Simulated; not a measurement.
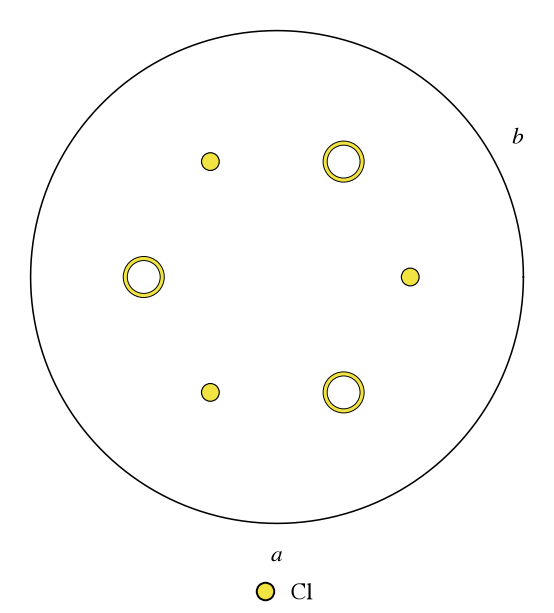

For MgCl2, a calculation's input that goes back to an entry of the Crystallography Open Database (an earlier step may have relaxed or displaced it): directions from one magnesium atom at (0, 0, 0) to its bonded neighbours, in stereographic projection down c (filled: above the plane of the page or in it, open: below). All values are computed from the atomic coordinates in the standard setting (tolerance 0.002 Å).

Neighbours are counted up to 2.96 Å for Cl.

```cif
data_structure
_symmetry_space_group_name_H-M 'P 1'
_symmetry_Int_Tables_number 1
_cell_length_a 3.6233
_cell_length_b 3.6233
_cell_length_c 5.8375
_cell_angle_alpha 90.000
_cell_angle_beta 90.000
_cell_angle_gamma 120.000
_cell_volume 66.37
loop_
_atom_site_label
_atom_site_type_symbol
_atom_site_fract_x
_atom_site_fract_y
_atom_site_fract_z
_atom_site_occupancy
Mg1 Mg 0.00000 0.00000 0.00000 1
Cl1 Cl 0.33333 0.66667 0.23443 1
Cl2 Cl 0.66667 0.33333 0.76557 1
```

> How many neighbours are there, and at what angles?

6: 6 Cl at 2.50 Å. Angles between bonds: 87° (6×), 93° (6×), 180° (3×).

> What is the site's symmetry in the crystal?

Point group -3m (D3d), order 12: one threefold axis, three twofold axes, three mirror planes, an inversion centre. In No. 164, P-3m1 this is Wyckoff position 1a.

Run time: the HSE06 single point behind this (3 atoms in its input) needed 12 s on 4 threads of Arm Neoverse N1. Command: `dft run input.yaml --threads 4 --pin off --max-ram 3686MiB --backend cpu --events-out ev --progress --plain --runs-dir out`. The host was shared, so the time is rough. The program was a development build.
